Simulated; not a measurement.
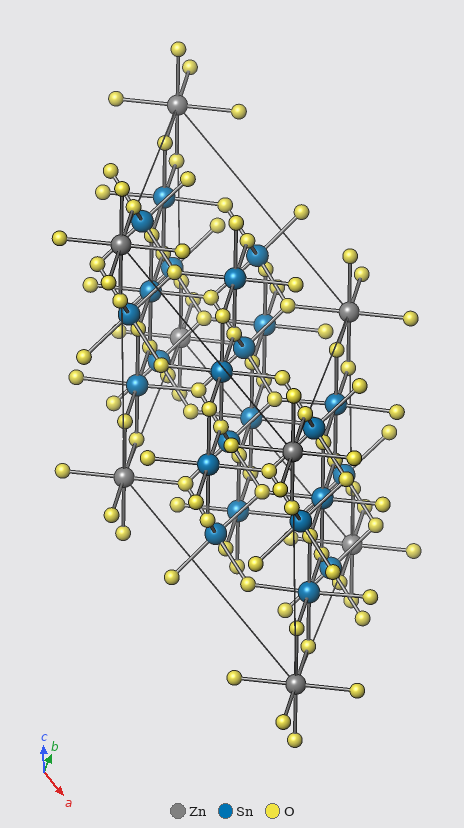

The figure gives a ball-and-stick picture of the atoms, viewed from a general direction. The simulation cell is outlined; an atom on or near a face, edge or corner is repeated at each equivalent position. Some neighbours outside the box are added.

Describe the crystal.

The compound is ZnSn₁₅O₃₂. Counting shared atoms by their share gives 1 Zn, 15 Sn, 32 O, or 48 atoms. Zn is surrounded by six O in a distorted octahedral arrangement. Each Sn atom is coordinated by six O in a distorted octahedral arrangement. The bonds build a three-dimensional framework.

The model was built from a structure listed in the Materials Project, repeated into a supercell with a point defect put in. The atoms were relaxed in a fixed cell with DFT PBE, scalar-relativistic, plane waves, PAW.

Timing: a run of the PBE relaxation behind this (48 atoms in its input) took 3.8 min (wall time) on 4 threads of Arm Neoverse V2, with a peak memory of 3.2 GiB. The host was shared with other jobs. The program was a development build.
